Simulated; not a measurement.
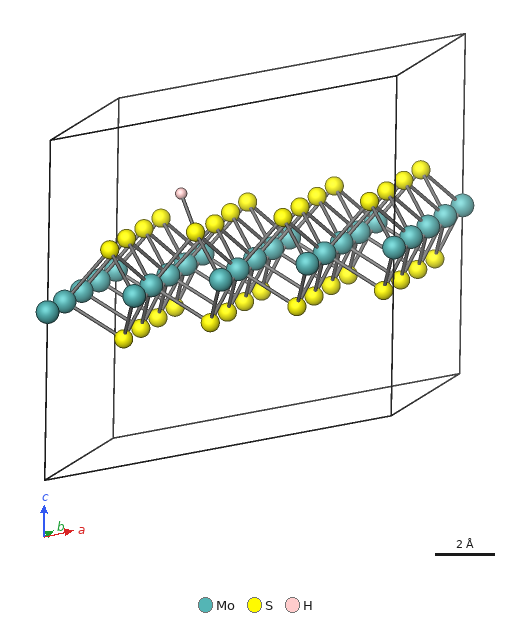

Figure 1. The input geometry (ball-and-stick view of the cell of the calculation, with the vacuum cut short, seen slightly off an axis). An atom can appear more than once, as a periodic image.

**Geometry relaxation of Mo₁₆HS₃₂ (part 1 of 3)**

- system: Mo₁₆HS₃₂ (defect cell, 49 atoms in the cell)
- method: DFT PBE, scalar-relativistic, plane waves, PAW, spin-polarised

The structure derives from a Materials Project entry.

Log:
```
settings of this run that can trade accuracy for cost: output.eigenvalues: false. Do not mix this run's numbers with those of runs without the same settings; the input reference describes each key
Engine: dft, x86_64-unknown-linux-gnu
Pseudopotentials: kind: paw
Pseudopotential: Mo, paw, valence charge 14, recommended cutoff 420 eV (normal), Mo.paw
Pseudopotential: S, paw, valence charge 6, recommended cutoff 420 eV (normal), S.paw
Pseudopotential: H, paw, valence charge 1, recommended cutoff 420 eV (normal), H.paw
Functional definition: PBE
  parameter kappa = 0.804
  parameter beta = 0.06672455060314922
  exchange = pbe_x(kappa = kappa, mu = beta*pi^2/3)
  correlation = pbe_c(beta = beta)
Crystal: 49 atoms, lattice volume = 2435.258 Å³
Basis set: ecut = 420 eV, 47663 PW (Γ), exchange–correlation on 180×180×240 points (8 copies of the dense FFT grid, shifted against one another)
Bands: 259, of which v1, the nominal top of the filled ones, is band 209 counted from 1 (208 counted from 0)
Symmetry: 1 space group operations
Space group: P1 (ITA 1), of the structure as read, at distance tolerance 1.3e-4 Å
Magnetic group: BNS 1.1 (UNI 1), of the structure as read, at distance tolerance 1.3e-4 Å
k-points: 1
Non-local potential: Mo, projectors of the file, l = 0: 3, l = 1: 2, l = 2: 2, l = 3: 1
Non-local potential: S, projectors of the file, l = 0: 2, l = 1: 2, l = 2: 2
Non-local potential: H, projectors of the file, l = 0: 2, l = 1: 1
PAW form: soft (Blöchl's): semilocal exchange-correlation on the pseudo side does not see the compensation charge
PAW one-centre angular grid: Mo, 590 points (default); XC on 64 Gauss nodes
PAW one-centre angular grid: S, 110 points (default); XC on 64 Gauss nodes
PAW one-centre angular grid: H, 110 points (default); XC on 64 Gauss nodes
Initial density: superposition of atomic densities (neutral atoms: chi_scale 0, normalization atom)
Starting moments: Σ|m| = 2 μB on 4 of 49 sites
Initial wavefunctions: pseudopotential atomic-orbital guess
Functional: x = pbe(κ = 0.804, μ = 0.2195149727645171), c = pbe(β = 0.06672455060314922)
SCF iter   1: F=—  HF=-108239.745534 eV  |F-HF|=—  |Δ(HF+E_count)|=         —  Δρ=2.62e-2 (↑2.57e-2 ↓2.62e-2)  dr2=9.90e1  dr2_m=1.12e-1  M=1.000 μB ∫|m|=1.247 μB  β_m=0.30  ethr=3.10e-3  ⟨swp⟩=8.0  Hψ=2439  notcnv=0
Mixer restart at iter 1: flushing history
preconditioner: auto → Resta (q_TF=auto, 2.033 Å⁻¹)  ε∞=3.2  [insulator: Δε(μ)=0.482 eV  Ē_g=8.590 eV  σ=0.050 eV  W_gap=1.00  n_scr=342 (ndim 8)  ℏωp=12.8 eV  f_vac=0.605  D(μ)=0.00/eV (n_scr^D=0)  ε∞_Penn≈3.2  vacuum switching on, ρ_ref=5.4e-3 e/Å³]
spin=Collinear: Resta preconditioning applied to the charge; magnetization (m = ρ↑ − ρ↓) channel mixes plain (no charge-response kernel on spin).
SCF iter   2: F=—  HF=-108222.139899 eV  |F-HF|=—  |Δ(HF+E_count)|=    1.76e1  Δρ=1.01e-2 (↑9.79e-3 ↓1.01e-2)  dr2=1.13e1  dr2_m=7.39e-2  M=1.000 μB ∫|m|=1.228 μB  β_m=0.33  ethr=3.10e-3  ⟨swp⟩=3.0  Hψ=1063  notcnv=0  defer=60
SCF iter   3: F=—  HF=-108220.401980 eV  |F-HF|=—  |Δ(HF+E_count)|=    1.74e0  Δρ=6.55e-3 (↑6.28e-3 ↓6.55e-3)  dr2=3.98e0  dr2_m=3.84e-2  M=1.000 μB ∫|m|=1.208 μB  β_m=0.58  ethr=2.72e-3  ⟨swp⟩=3.0  Hψ=860  notcnv=0  defer=60
SCF iter   4: F=—  HF=-108219.966457 eV  |F-HF|=—  |Δ(HF+E_count)|=   4.36e-1  Δρ=2.10e-3 (↑2.10e-3 ↓1.88e-3)  dr2=9.19e-1  dr2_m=5.75e-3  M=1.000 μB ∫|m|=1.190 μB  β_m=0.58  ethr=9.55e-4  ⟨swp⟩=3.0  Hψ=804  notcnv=0  defer=60
SCF iter   5: F=—  HF=-108219.959128 eV  |F-HF|=—  |Δ(HF+E_count)|=   7.33e-3  Δρ=1.57e-3 (↑1.52e-3 ↓1.57e-3)  dr2=6.76e-1  dr2_m=1.57e-3  M=1.000 μB ∫|m|=1.183 μB  β_m=0.50  ethr=2.20e-4  ⟨swp⟩=4.0  Hψ=885  notcnv=0  defer=59
SCF iter   6: F=—  HF=-108219.912442 eV  |F-HF|=—  |Δ(HF+E_count)|=   4.67e-2  Δρ=6.21e-4 (↑6.07e-4 ↓6.21e-4)  dr2=1.24e-1  dr2_m=5.21e-4  M=1.000 μB ∫|m|=1.185 μB  β_m=0.49  ethr=1.62e-4  ⟨swp⟩=2.0  Hψ=561  notcnv=0  defer=59
SCF iter   7: F=—  HF=-108219.903636 eV  |F-HF|=—  |Δ(HF+E_count)|=         —  Δρ=2.35e-4 (↑1.76e-4 ↓2.35e-4)  dr2=9.68e-3  dr2_m=1.87e-4  M=1.000 μB ∫|m|=1.189 μB  β_m=0.49  ethr=2.96e-5  ⟨swp⟩=2.0  Hψ=774  notcnv=0  defer=59
SCF iter   8: F=—  HF=-108219.903791 eV  |F-HF|=—  |Δ(HF+E_count)|=   1.55e-4  Δρ=1.72e-4 (↑1.72e-4 ↓1.20e-4)  dr2=5.86e-3  dr2_m=8.19e-5  M=1.000 μB ∫|m|=1.196 μB  β_m=0.43  ethr=2.32e-6  ⟨swp⟩=2.5  Hψ=857  notcnv=0  defer=59
SCF iter   9: F=—  HF=-108219.903451 eV  |F-HF|=—  |Δ(HF+E_count)|=   3.40e-4  Δρ=7.90e-5 (↑7.55e-5 ↓7.90e-5)  dr2=5.29e-4  dr2_m=4.39e-5  M=1.000 μB ∫|m|=1.198 μB  β_m=0.57  ethr=1.41e-6  ⟨swp⟩=2.0  Hψ=598  notcnv=0  defer=59
SCF iter  10: F=—  HF=-108219.903715 eV  |F-HF|=—  |Δ(HF+E_count)|=   2.63e-4  Δρ=4.04e-5 (↑3.35e-5 ↓4.04e-5)  dr2=3.39e-4  dr2_m=8.35e-6  M=1.000 μB ∫|m|=1.202 μB  β_m=0.50  ethr=1.27e-7  ⟨swp⟩=2.0  Hψ=805  notcnv=0  defer=59
SCF iter  11: F=—  HF=-108219.903700 eV  |F-HF|=—  |Δ(HF+E_count)|=   1.46e-5  Δρ=1.55e-5 (↑1.33e-5 ↓1.55e-5)  dr2=3.26e-5  dr2_m=1.37e-6  M=1.000 μB ∫|m|=1.205 μB  β_m=0.48  ethr=8.13e-8  ⟨swp⟩=2.0  Hψ=717  notcnv=0  defer=59
SCF iter  12: F=—  HF=-108219.903702 eV  |F-HF|=—  |Δ(HF+E_count)|=   1.85e-6  Δρ=1.13e-5 (↑1.13e-5 ↓9.54e-6)  dr2=1.84e-5  dr2_m=5.87e-7  M=1.000 μB ∫|m|=1.206 μB  β_m=0.42  ethr=7.82e-9  ⟨swp⟩=2.0  Hψ=1679  notcnv=0
SCF iter  13: F=—  HF=-108219.903701 eV  |F-HF|=—  |Δ(HF+E_count)|=   1.02e-6  Δρ=5.60e-6 (↑5.60e-6 ↓5.27e-6)  dr2=1.71e-6  dr2_m=3.33e-7  M=1.000 μB ∫|m|=1.206 μB  β_m=0.60  ethr=4.41e-9  ⟨swp⟩=2.0  Hψ=930  notcnv=0
SCF iter  14: F=-108219.903700 eV  HF=-108219.903702 eV  |F-HF|=1.72e-6  |Δ(HF+E_count)|=   8.01e-7  Δρ=3.38e-6 (↑3.38e-6 ↓3.34e-6)  dr2=2.08e-6  dr2_m=8.62e-8  M=1.000 μB ∫|m|=1.207 μB  ethr=4.10e-10  ⟨swp⟩=2.0  Hψ=943  notcnv=0
SCF 1 converged in 14 iterations: F = -108219.903700 eV  dr2 = 2.08e-6
  greatest PAW one-centre occupation: 0.998 electrons in one spin orbital (limit 2), on the Mo atom at site 5 (counted from 0), in its partial waves of l = 0
relax step   1: F+E_penalty+E_count = -108219.90370002 eV  Δ(F+E_penalty+E_count) = +0.000e0 eV  max|allowed force component| = 1.131e0 eV/Å  Δτ_max = 0.0000 Å  (14 SCF iters, dr2 threshold 6.25e-5 eV, accepted)
Initial density: handed on by an earlier stage of this run
Starting moments: Σ|m| = 2 μB on 4 of 49 sites; this step starts from the density that it was given
Initial wavefunctions: those handed on with the density
iter 1 solved again at ethr=2.14e-5 eV; its pass at ethr=3.10e-3 eV (dr2=8.91e-2 eV) is discarded
SCF iter   1: F=—  HF=-108220.061458 eV  |F-HF|=—  |Δ(HF+E_count)|=         —  Δρ=1.28e-3 (↑1.03e-3 ↓1.28e-3)  dr2=8.77e-2  dr2_m=4.96e-3  M=1.000 μB ∫|m|=1.212 μB  β_m=0.65  ethr=2.14e-5  ⟨swp⟩=3.0  Hψ=1946  notcnv=0  defer=59
preconditioner: auto → Resta (q_TF=auto, 2.033 Å⁻¹)  ε∞=3.7  [insulator: Δε(μ)=0.474 eV  Ē_g=7.739 eV  σ=0.050 eV  W_gap=1.00  n_scr=342 (ndim 8)  ℏωp=12.8 eV  f_vac=0.615  D(μ)=0.00/eV (n_scr^D=0)  ε∞_Penn≈3.7  vacuum switching on, ρ_ref=4.3e-3 e/Å³]
spin=Collinear: Resta preconditioning applied to the charge; magnetization (m = ρ↑ − ρ↓) channel mixes plain (no charge-response kernel on spin).
SCF iter   2: F=—  HF=-108220.057668 eV  |F-HF|=—  |Δ(HF+E_count)|=         —  Δρ=5.38e-4 (↑5.16e-4 ↓5.38e-4)  dr2=1.80e-2  dr2_m=1.80e-3  M=1.000 μB ∫|m|=1.216 μB  β_m=0.30  ethr=2.10e-5  ⟨swp⟩=2.5  Hψ=851  notcnv=0  defer=59
SCF iter   3: F=—  HF=-108220.059320 eV  |F-HF|=—  |Δ(HF+E_count)|=   1.65e-3  Δρ=3.94e-4 (↑3.55e-4 ↓3.94e-4)  dr2=6.85e-3  dr2_m=1.02e-3  M=1.000 μB ∫|m|=1.217 μB  β_m=0.56  ethr=4.31e-6  ⟨swp⟩=2.0  Hψ=743  notcnv=0  defer=59
SCF iter   4: F=—  HF=-108220.061869 eV  |F-HF|=—  |Δ(HF+E_count)|=   2.55e-3  Δρ=1.10e-4 (↑9.06e-5 ↓1.10e-4)  dr2=5.00e-4  dr2_m=1.13e-4  M=1.000 μB ∫|m|=1.219 μB  β_m=0.67  ethr=1.64e-6  ⟨swp⟩=3.0  Hψ=1021  notcnv=0  defer=59
SCF iter   5: F=—  HF=-108220.062236 eV  |F-HF|=—  |Δ(HF+E_count)|=   3.67e-4  Δρ=3.08e-5 (↑2.87e-5 ↓3.08e-5)  dr2=1.31e-4  dr2_m=1.01e-5  M=1.000 μB ∫|m|=1.221 μB  β_m=0.65  ethr=1.20e-7  ⟨swp⟩=3.0  Hψ=1042  notcnv=0  defer=59
iter 6 did not close the SCF: its close was put off for a magnetic moment that had not settled (scf_convergence_deferred on its scf_iter line)
SCF iter   6: F=-108220.062235 eV  HF=-108220.062245 eV  |F-HF|=9.76e-6  |Δ(HF+E_count)|=   9.10e-6  Δρ=1.29e-5 (↑1.29e-5 ↓1.22e-5)  dr2=1.66e-5  dr2_m=1.56e-6  M=1.000 μB ∫|m|=1.221 μB  β_m=0.81  ethr=1.92e-8  ⟨swp⟩=2.5  Hψ=1749  notcnv=0
SCF iter   7: F=-108220.062239 eV  HF=-108220.062248 eV  |F-HF|=9.45e-6  |Δ(HF+E_count)|=   3.04e-6  Δρ=5.95e-6 (↑5.67e-6 ↓5.95e-6)  dr2=1.03e-5  dr2_m=1.05e-7  M=1.000 μB ∫|m|=1.221 μB  ethr=3.97e-9  ⟨swp⟩=1.0  Hψ=1335  notcnv=0
SCF 2 converged in 7 iterations: F = -108220.062239 eV  dr2 = 1.03e-5
[... from here on the iterations of each SCF are left out, up to the last one ...]
relax step   2: F+E_penalty+E_count = -108220.06223859 eV  Δ(F+E_penalty+E_count) = -1.585e-1 eV  max|allowed force component| = 1.151e0 eV/Å  Δτ_max = 0.1893 Å  (7 SCF iters, dr2 threshold 7.99e-5 eV, accepted)
preconditioner: auto → Resta (q_TF=auto, 2.033 Å⁻¹)  ε∞=3.7  [insulator: Δε(μ)=0.449 eV  Ē_g=7.747 eV  σ=0.050 eV  W_gap=1.00  n_scr=342 (ndim 8)  ℏωp=12.8 eV  f_vac=0.616  D(μ)=0.00/eV (n_scr^D=0)  ε∞_Penn≈3.7  vacuum switching on, ρ_ref=4.4e-3 e/Å³]
spin=Collinear: Resta preconditioning applied to the charge; magnetization (m = ρ↑ − ρ↓) channel mixes plain (no charge-response kernel on spin).
SCF 3 converged in 8 iterations: F = -108220.164185 eV  dr2 = 2.34e-6
relax step   3: F+E_penalty+E_count = -108220.16418487 eV  Δ(F+E_penalty+E_count) = -1.019e-1 eV  max|allowed force component| = 2.937e-1 eV/Å  Δτ_max = 0.1082 Å  (8 SCF iters, dr2 threshold 8.28e-5 eV, accepted)
preconditioner: auto → Resta (q_TF=auto, 2.033 Å⁻¹)  ε∞=3.7  [insulator: Δε(μ)=0.454 eV  Ē_g=7.750 eV  σ=0.050 eV  W_gap=1.00  n_scr=342 (ndim 8)  ℏωp=12.8 eV  f_vac=0.616  D(μ)=0.00/eV (n_scr^D=0)  ε∞_Penn≈3.7  vacuum switching on, ρ_ref=4.4e-3 e/Å³]
spin=Collinear: Resta preconditioning applied to the charge; magnetization (m = ρ↑ − ρ↓) channel mixes plain (no charge-response kernel on spin).
SCF 4 converged in 9 iterations: F = -108220.180167 eV  dr2 = 1.13e-7
relax step   4: F+E_penalty+E_count = -108220.18016745 eV  Δ(F+E_penalty+E_count) = -1.598e-2 eV  max|allowed force component| = 1.100e-1 eV/Å  Δτ_max = 0.0397 Å  (9 SCF iters, dr2 threshold 5.62e-6 eV, accepted)
preconditioner: auto → Resta (q_TF=auto, 2.033 Å⁻¹)  ε∞=3.7  [insulator: Δε(μ)=0.468 eV  Ē_g=7.735 eV  σ=0.050 eV  W_gap=1.00  n_scr=342 (ndim 8)  ℏωp=12.8 eV  f_vac=0.616  D(μ)=0.00/eV (n_scr^D=0)  ε∞_Penn≈3.7  vacuum switching on, ρ_ref=4.3e-3 e/Å³]
spin=Collinear: Resta preconditioning applied to the charge; magnetization (m = ρ↑ − ρ↓) channel mixes plain (no charge-response kernel on spin).
SCF 5 converged in 12 iterations: F = -108220.181721 eV  dr2 = 1.68e-9
relax step   5: F+E_penalty+E_count = -108220.18172064 eV  Δ(F+E_penalty+E_count) = -1.553e-3 eV  max|allowed force component| = 7.927e-2 eV/Å  Δτ_max = 0.0395 Å  (12 SCF iters, accepted)
SCF iter   1: F=—  HF=-108220.183897 eV  |F-HF|=—  |Δ(HF+E_count)|=         —  Δρ=1.94e-4 (↑1.30e-4 ↓1.94e-4)  dr2=1.04e-3  dr2_m=1.67e-4  M=1.000 μB ∫|m|=1.237 μB  β_m=0.65  ethr=4.66e-6  ⟨swp⟩=3.0  Hψ=1126  notcnv=0  defer=59
preconditioner: auto → Resta (q_TF=auto, 2.033 Å⁻¹)  ε∞=3.7  [insulator: Δε(μ)=0.461 eV  Ē_g=7.735 eV  σ=0.050 eV  W_gap=1.00  n_scr=342 (ndim 8)  ℏωp=12.8 eV  f_vac=0.616  D(μ)=0.00/eV (n_scr^D=0)  ε∞_Penn≈3.7  vacuum switching on, ρ_ref=4.3e-3 e/Å³]
spin=Collinear: Resta preconditioning applied to the charge; magnetization (m = ρ↑ − ρ↓) channel mixes plain (no charge-response kernel on spin).
SCF iter   2: F=—  HF=-108220.182575 eV  |F-HF|=—  |Δ(HF+E_count)|=   1.32e-3  Δρ=8.51e-5 (↑5.88e-5 ↓8.51e-5)  dr2=3.93e-4  dr2_m=3.59e-5  M=1.000 μB ∫|m|=1.237 μB  β_m=0.59  ethr=2.48e-7  ⟨swp⟩=2.5  Hψ=999  notcnv=0  defer=59
SCF iter   3: F=—  HF=-108220.182714 eV  |F-HF|=—  |Δ(HF+E_count)|=   1.38e-4  Δρ=6.59e-5 (↑5.41e-5 ↓6.59e-5)  dr2=8.71e-4  dr2_m=1.11e-5  M=1.000 μB ∫|m|=1.237 μB  β_m=0.49  ethr=9.43e-8  ⟨swp⟩=2.0  Hψ=806  notcnv=0  defer=59
SCF iter   4: F=—  HF=-108220.182666 eV  |F-HF|=—  |Δ(HF+E_count)|=   4.75e-5  Δρ=1.19e-5 (↑1.05e-5 ↓1.19e-5)  dr2=9.45e-6  dr2_m=1.46e-6  M=1.000 μB ∫|m|=1.237 μB  β_m=0.56  ethr=9.43e-8  ⟨swp⟩=2.0  Hψ=805  notcnv=0  defer=59
SCF iter   5: F=—  HF=-108220.182669 eV  |F-HF|=—  |Δ(HF+E_count)|=   3.19e-6  Δρ=4.84e-6 (↑4.84e-6 ↓4.48e-6)  dr2=3.57e-6  dr2_m=2.21e-7  M=1.000 μB ∫|m|=1.237 μB  β_m=0.53  ethr=2.27e-9  ⟨swp⟩=3.0  Hψ=1067  notcnv=0  defer=59
SCF iter   6: F=—  HF=-108220.182670 eV  |F-HF|=—  |Δ(HF+E_count)|=   2.96e-7  Δρ=2.74e-6 (↑2.74e-6 ↓2.12e-6)  dr2=7.28e-7  dr2_m=6.01e-8  M=1.000 μB ∫|m|=1.237 μB  β_m=0.53  ethr=8.55e-10  ⟨swp⟩=2.0  Hψ=806  notcnv=0  defer=59
SCF iter   7: F=—  HF=-108220.182670 eV  |F-HF|=—  |Δ(HF+E_count)|=   1.46e-7  Δρ=1.61e-6 (↑1.61e-6 ↓1.55e-6)  dr2=4.49e-7  dr2_m=1.63e-8  M=1.000 μB ∫|m|=1.237 μB  β_m=0.47  ethr=1.75e-10  ⟨swp⟩=2.5  Hψ=807  notcnv=0  defer=59
iter 8 did not close the SCF: its close was put off for a magnetic moment that had not settled (scf_convergence_deferred on its scf_iter line)
SCF iter   8: F=-108220.182670 eV  HF=-108220.182670 eV  |F-HF|=4.63e-9  |Δ(HF+E_count)|=   1.03e-8  Δρ=6.44e-7 (↑6.44e-7 ↓5.52e-7)  dr2=2.40e-8  dr2_m=4.66e-9  M=1.000 μB ∫|m|=1.237 μB  β_m=0.51  ethr=2.40e-11  ⟨swp⟩=3.0  Hψ=1808  notcnv=0
iter 9 did not close the SCF: its close was put off for a magnetic moment that had not settled (scf_convergence_deferred on its scf_iter line)
SCF iter   9: F=-108220.182670 eV  HF=-108220.182670 eV  |F-HF|=8.00e-9  |Δ(HF+E_count)|=   1.62e-8  Δρ=2.95e-7 (↑2.58e-7 ↓2.95e-7)  dr2=1.18e-8  dr2_m=7.43e-10  M=1.000 μB ∫|m|=1.237 μB  β_m=0.56  ethr=5.76e-12  ⟨swp⟩=1.0  Hψ=1447  notcnv=0
SCF iter  10: F=-108220.182670 eV  HF=-108220.182670 eV  |F-HF|=4.63e-9  |Δ(HF+E_count)|=   1.48e-9  Δρ=1.76e-7 (↑1.76e-7 ↓1.37e-7)  dr2=5.21e-9  dr2_m=1.26e-10  M=1.000 μB ∫|m|=1.237 μB  ethr=2.83e-12  ⟨swp⟩=1.0  Hψ=1333  notcnv=0
SCF 6 converged in 10 iterations: F = -108220.182670 eV  dr2 = 5.21e-9
relax step   6: F+E_penalty+E_count = -108220.18266982 eV  Δ(F+E_penalty+E_count) = -9.492e-4 eV  max|allowed force component| = 2.505e-2 eV/Å  Δτ_max = 0.0304 Å  (10 SCF iters, accepted)
```

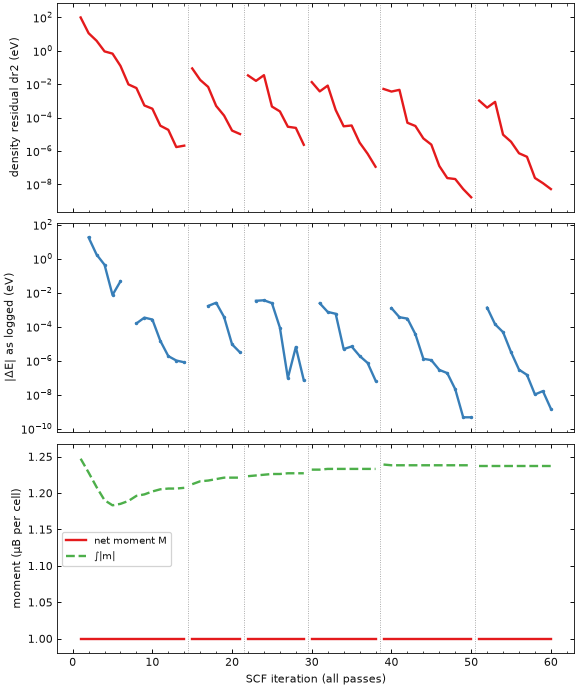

Figure 2. Convergence of the self-consistent field: density residual dr2, size of the energy change and magnetic moment against the SCF iteration. The dotted lines part the SCF passes of the relaxation: geometry steps, rejected trials and re-solves on a re-selected basis. The 6 passes take 7 to 14 iterations each, 60 in all. The net moment stays at 1.0 μB per cell.

Cost: a run of the calculation behind this (49 atoms in its input) needed 4.7 min of wall time on 4 threads of Arm Neoverse V1, with a peak memory of 3.7 GiB. The command was `dft run input.yaml --threads 4 --pin off --max-ram 10240MiB --backend cpu --events-out ev --progress --plain --runs-dir out`. The host was shared, so the time is rough. The program was a development build.
